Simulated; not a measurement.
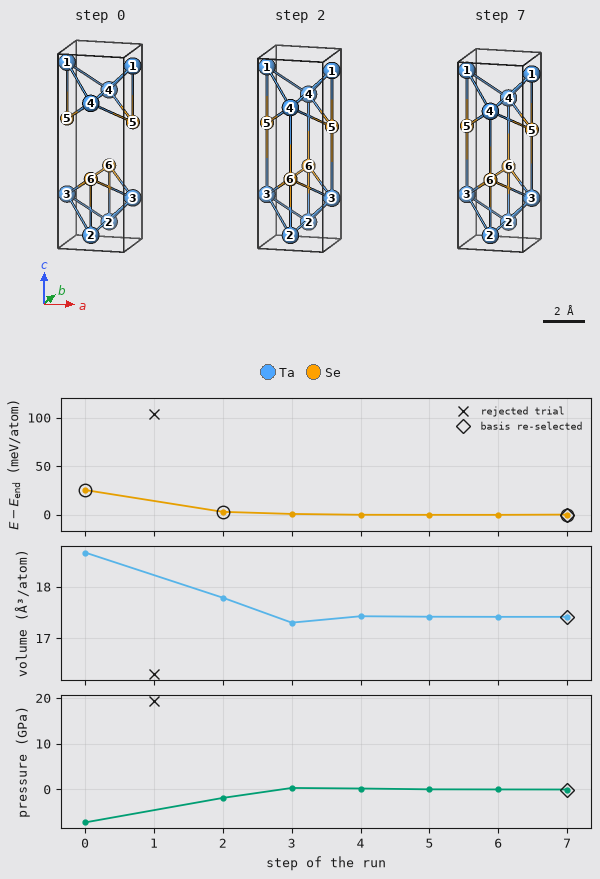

Frames of a relaxation of a crystal of Ta2Se (set up in P4/nmm), marked on the history of the run. A ball-and-stick model of the cell of the calculation, seen slightly off an axis.

The run lets cell and atoms move.

All numbers below come from Kohn-Sham DFT of a periodic cell, PBEsol with D3(BJ)-ATM, built-in PAW.

Input file:
```yaml
crystal:
  lattice:
    - [3.375, 0.0, 0.0]
    - [0.0, 3.375, 0.0]
    - [0.0, 0.0, 9.832]
  atoms:
    - { symbol: Ta, position: [0.0, 0.5, 0.9224] }
    - { symbol: Ta, position: [0.5, 0.0, 0.0776] }
    - { symbol: Ta, position: [0.0, 0.5, 0.2447] }
    - { symbol: Ta, position: [0.5, 0.0, 0.7553] }
    - { symbol: Se, position: [0.0, 0.5, 0.6335] }
    - { symbol: Se, position: [0.5, 0.0, 0.3665] }
hamiltonian:
  xc: pbesol
  pseudopotentials: { kind: paw }
  dispersion: d3bjatm
kpoints:
  mp_grid: { grid: [8, 8, 3] }
scf:
  occupations: { method: fermi_dirac, width: 0.05 }
output:
  forces: true
  stress: true
  eigenvalues: true
  write_density: true
  write_potential: true
  elf: true
  volumetric_format: npy
relax:
  f_tol: 0.01
  max_steps: 40
  cell: { stress_tol: 0.05 }
```

Run as
```bash
dft run input.yaml --threads 2 --pin off --max-ram 5632MiB --backend cpu --events-out ev --progress --plain --runs-dir out
```

### What happens along the run?

The energy falls by 25.4 meV per atom in 5 accepted moves (7 points after the start). The largest force component goes from 0.16 to 0.0017 eV/Å. The pressure goes from −7.22 to −0.02 GPa. The line search rejected the trial step at point 1 of the run, counted from 0. At 1 point the geometry stayed and the basis and grid were re-selected for the new cell (energy shift of 0.3 meV per atom at most each time). The largest moves relative to the cell, 0.11 Å, are those of Se5 and Se6. Se5 goes along −c. Largest moves by element: Se 0.11 Å, Ta 0.09 Å. The drawn cell changes as follows: a = b 3.375 → 3.332 Å (−1.3 %), c 9.832 → 9.414 Å (−4.3 %); the volume changes by −6.7 %. Near-neighbour distances that change, for instance: Ta3–Se5 3.823 → 3.464 Å, Ta1–Ta1 3.375 → 3.332 Å, Ta1–Ta2 2.833 → 2.793 Å, Ta3–Se6 2.670 → 2.631 Å. The space group stays P4/nmm (No. 129). At step 1 the optimiser overshot: the energy rose above the start, and later steps came back. From step 0 to 2: Se atoms move most (0.07 Å), volume −4.7 %, energy −22.5 meV per atom. From step 2 to 7: Ta atoms move most (0.05 Å), volume −2.1 %, energy −2.8 meV per atom.

| step | E − E(0), meV/atom | largest force component, eV/Å | pressure, GPa | volume, Å³/atom | note |
| --- | --- | --- | --- | --- | --- |
| 0 | 0.00 | 0.1600 | -7.22 | 18.665 |  |
| 1 | 78.61 | 1.7893 | 19.30 | 16.312 | rejected |
| 2 | -22.53 | 0.1227 | -1.86 | 17.788 |  |
| 3 | -24.70 | 0.2064 | 0.32 | 17.304 |  |
| 4 | -25.56 | 0.0547 | 0.20 | 17.428 |  |
| 5 | -25.63 | 0.0131 | 0.02 | 17.419 |  |
| 6 | -25.64 | 0.0016 | 0.00 | 17.416 |  |
| 7 | -25.37 | 0.0017 | -0.02 | 17.416 | same geometry, new basis |

The run behind this (6 atoms in its input) took 1.8 min (wall time) on 2 threads of Intel Xeon at 2.5 GHz (Skylake/Cascade Lake), with a peak memory of 0.53 GiB. The host was shared, so the time is rough. The program was a development build.
